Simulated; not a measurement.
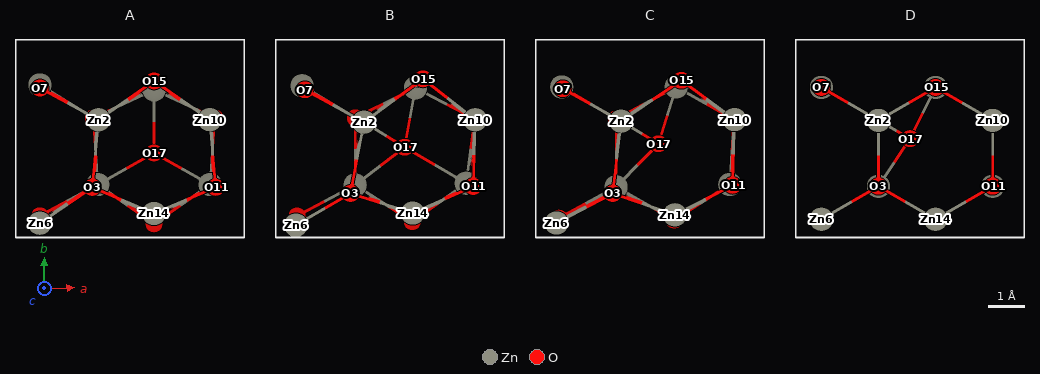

4 geometries from one relaxation of a defect cell of composition Zn8O9, in shuffled order. Style: ball-and-stick. Shown: the cell of the calculation (origin shifted), along the c axis.

It is an interstitial O in P6_3mc ZnO. The run was meant to prepare an end point of a later path (interstitial hop) calculation, from a guessed geometry; whether the relaxed structure still is that end point isn't judged here.

Theory: DFT PBEsol, scalar-relativistic, plane waves, PAW. Settings: plane-wave cutoff 420 eV; k-point mesh 2 × 2 × 2; occupations fermi dirac; smearing width 0.05 eV; collinear spin; atoms relaxed in a fixed cell; force threshold 0.03 eV/Å; at most 60 steps.

Put them in the order of the run, from the start to the converged end.

Answer. D, C, B, A. They are steps 0, 2, 3, 6, at +2.328 eV per cell of the calculation, +0.195 eV per cell of the calculation, +0.101 eV per cell of the calculation relative to the last. The atom that moves furthest is an O atom (0.82 Å along [3 −2 −1]). By element the largest moves are O 0.82 Å, Zn 0.18 Å. The cell doesn't change. Some distances before and after: O–Zn 2.863 → 1.952 Å, O–Zn 1.896 → 2.517 Å, O–Zn 1.956 → 2.056 Å, O–Zn 1.956 → 2.034 Å. New near contacts form, among them: O–Zn (2.86 → 1.95 Å). Near contacts open, among them: O–Zn (1.90 → 2.52 Å). Bond angles that change, for instance: O–Zn–O 152.7° → 175.9°, O–Zn–O 152.7° → 174.8°, O–Zn–O 96.5° → 75.3°. Over 6 geometry steps the energy falls by 2.328 eV per cell of the calculation. The largest force component goes from 3.7 to 0.017 eV/Å.

Limits of the set-up: the k-point mesh may be coarse for a cell with partly filled bands; the periodic images lie only 5.1 Å apart, so the values are limited by the cell's size.

Timing: the PBEsol relaxation behind this (17 atoms in its input) took 51 s on 2 threads of Intel Xeon Platinum 8488C (Sapphire Rapids), with a peak memory of 0.72 GiB. Launch command: `dft run input.yaml --threads 2 --pin off --max-ram 5120MiB --backend cpu --events-out ev --progress --plain --runs-dir out`. The host was shared with other jobs. The program was a development build.
